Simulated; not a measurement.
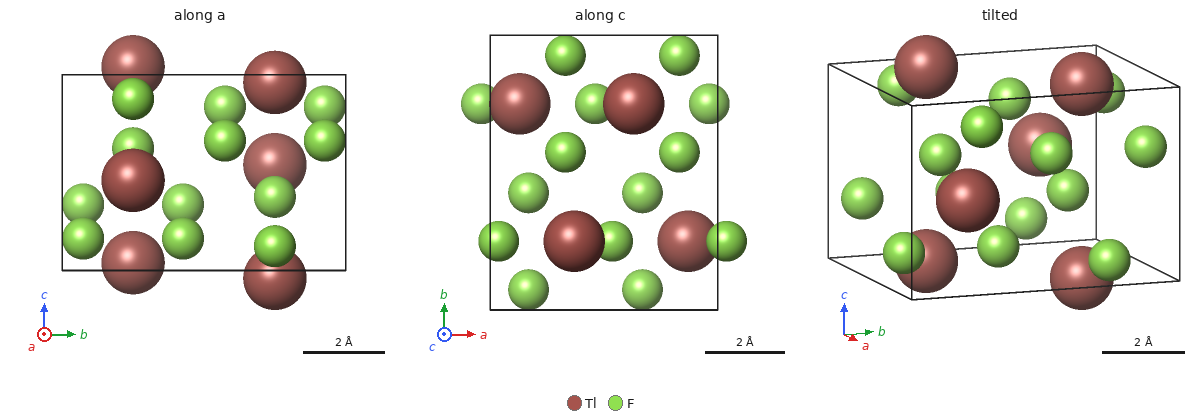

Spheres-only representation of a periodic structure, projected along the a axis, along the c axis and slightly off an axis. The lines enclose the conventional unit cell; boundary atoms appear with their images.

Cell dimensions are a = 5.825 Å, b = 7.024 Å, c = 4.851 Å, α = 90.00°, β = 90.00°, γ = 90.00°.

What ratio of elements does the structure have?

Answer. TlF$_{3}$. The cell holds 4 Tl, 12 F, counting shared atoms by their share.

Which space group does it belong to?

Answer. Pnma (No. 62), with Tl on 4c, F on 4c and F on 8d.

Origin of the cell: a structure as deposited in the Crystallography Open Database. Earlier steps of the study may have refined or changed the cell and positions. It was run through an electronic-structure code as a DFT input.

At this level of theory the cell isn't at rest (compressed, at 9 GPa and force components up to 0.8 eV/Å), so its distances can differ from those at equilibrium, the more so the softer the solid.

Cost: the run behind this (16 atoms in its input) took 10 s on one thread of AMD EPYC 9R45 (Zen 5). Command: `dft run input.yaml --threads 1 --pin off --max-ram 2560MiB --backend cpu --events-out ev --progress --plain --runs-dir out`. The host was shared, so the time is rough. The program was a development build.
